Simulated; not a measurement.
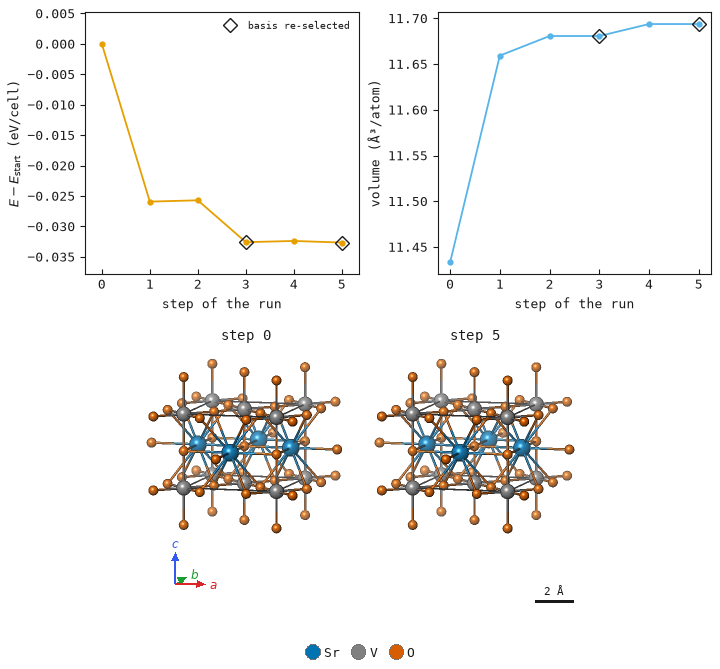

First and last geometry of a relaxation of crystalline SrVO₃ (set up in Cmmm), with the history of the run. The picture is a ball-and-stick view of the conventional cell (2 times the calculation's cell), seen slightly off an axis. Lengths and directions refer to the drawn axes.

Case: film's bulk on the substrate's plane, third vector and atoms relaxed.

Theory: DFT PBEsol, scalar-relativistic, plane waves, PAW.

Input
```yaml
crystal:
  lattice:
    - [3.9698693894, 0.0, 0.0]
    - [0.0, 5.6142431313, 0.0]
    - [0.0, 2.8071215657, 2.5648910576]
  atoms:
    - { symbol: Sr, position: [0.5, 0.5, 0.0] }
    - { symbol: V, position: [0.0, 0.0, 0.0], spin: 0.22 }
    - { symbol: O, position: [0.0, 0.5, 0.5] }
    - { symbol: O, position: [0.0, 0.0, 0.5] }
    - { symbol: O, position: [0.5, 0.0, 0.0] }
basis:
  ecutwfc: 420
kpoints:
  mp_grid: { grid: [9, 6, 13] }
hamiltonian:
  xc: pbesol
scf:
  occupations: { method: gaussian, width: 0.1 }
output:
  forces: true
  stress: true
  eigenvalues: true
  populations: true
magnetization:
  spin_polarized: true
relax:
  adjacent_minimum: "off"
  f_tol: 0.01
  max_steps: 50
  cell: { fix: [a, b, gamma], stress_tol: 0.1 }
```

Command:
```bash
dft run input.yaml --threads 4 --pin off --max-ram 10240MiB --backend cpu --events-out ev --progress --plain --runs-dir out
```

Q: Read the history and describe the run.

A: It converged. The energy falls by 32.6 meV per cell of the calculation in 3 accepted moves (5 points after the start). All forces vanish by symmetry, so only the cell relaxes. The pressure goes from −5.25 to −9.38 GPa. The SCF was repeated twice at an unchanged geometry on a basis and grid sized afresh for the cell, which shifted the energy by 6.9 meV per cell of the calculation at most. No atom moves by more than 0.005 Å relative to the cell. The volume changes by +2.3 %, with a 5.130 → 5.247 Å (+2.3 %), b unchanged at 5.614 Å, c unchanged at 3.970 Å. Among the contacts that change: Sr1–O5 2.565 → 2.623 Å, Sr1–V2 3.243 → 3.290 Å, V2–O3 1.901 → 1.922 Å, Sr1–O3 2.749 → 2.762 Å. The space group, which depends on the tolerance, stays Cmmm (No. 65). The program noted that the starting moments weren't kept.

| step | E − E(0), meV/atom | pressure, GPa | volume, Å³/atom | note |
| --- | --- | --- | --- | --- |
| 0 | 0.00 | -5.25 | 11.433 |  |
| 1 | -5.18 | -9.04 | 11.659 |  |
| 2 | -5.14 | -9.38 | 11.681 |  |
| 3 | -6.52 | -9.18 | 11.681 | same geometry, new basis |
| 4 | -6.48 | -9.38 | 11.694 |  |
| 5 | -6.53 | -9.38 | 11.694 | same geometry, new basis |

Time and hardware: the PBEsol cell relaxation behind this (5 atoms in its input) took 92 s on 4 threads of Arm Neoverse V1, with a peak memory of 0.74 GiB. The host was shared, so the time is rough. The program was a development build.
